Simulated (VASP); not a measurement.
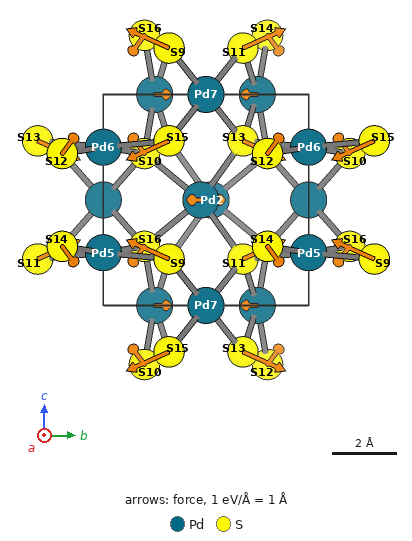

Starting geometry of solid PdS (set up in P4_2/m) with the computed forces as orange arrows. The picture is a ball-and-stick view of the cell of the calculation, seen along the a axis.

The run lets cell and atoms move.

These are results of Kohn-Sham DFT of a periodic cell, PBEsol, VASP PAW PBE potentials, recommended in VASP, not measurements.

Input file:
```
SYSTEM = PdS
ALGO = Normal
EDIFF = 1E-6
EDIFFG = -0.01
ENCUT = 600
GGA = PS
IBRION = 2
ISIF = 3
ISMEAR = 1
KPAR = 8
LASPH = .TRUE.
LCHARG = .FALSE.
LREAL = .FALSE.
LWAVE = .FALSE.
NELM = 80
NSW = 90
PREC = Accurate
SIGMA = 0.1
```

Command:
```bash
cat potpaw_PBE.64/Pd/POTCAR potpaw_PBE.64/S/POTCAR > POTCAR
mpirun -np 8 vasp_std > vasp.out
```

Is this structure relaxed? If not, where do the atoms go?

It isn't relaxed: the largest force vector, on S atoms, is 1.56 eV/Å. The atoms end up moving mostly along the starting forces (cosine between the two patterns 0.99). The energy falls by 47.8 meV per atom in 16 geometry steps. Largest force component: 1.4 eV/Å at the start, 0.006 eV/Å at the end. Pressure: 0.28 GPa at the start and −0.05 GPa at the end. The largest moves relative to the cell, 0.11 Å, are those of S atoms. By element the largest moves are S 0.11 Å, Pd 0.06 Å. The drawn cell changes as follows: a = b 6.429 → 6.403 Å (−0.4 %), c 6.608 → 6.577 Å (−0.5 %); the volume changes by −1.3 %. Some distances before and after: Pd–S 2.434 → 2.330 Å, Pd–S 2.260 → 2.308 Å, Pd–S 2.294 → 2.322 Å, Pd–S 2.333 → 2.341 Å. Bond angles that change, for instance: S–Pd–S 107.5° → 100.8°, Pd–S–Pd 119.6° → 124.2°, Pd–S–Pd 120.5° → 116.2°. The space group stays P4_2/m (No. 84). It ran on 8 threads of AMD EPYC 9R45 96-Core Processor (Zen 5), with other jobs on the host.

The PBEsol cell relaxation behind this (16 atoms in its input) needed 19 min of wall time on 8 MPI ranks of AMD EPYC 9R45 (Zen 5). The machine was shared, so the time is rough.
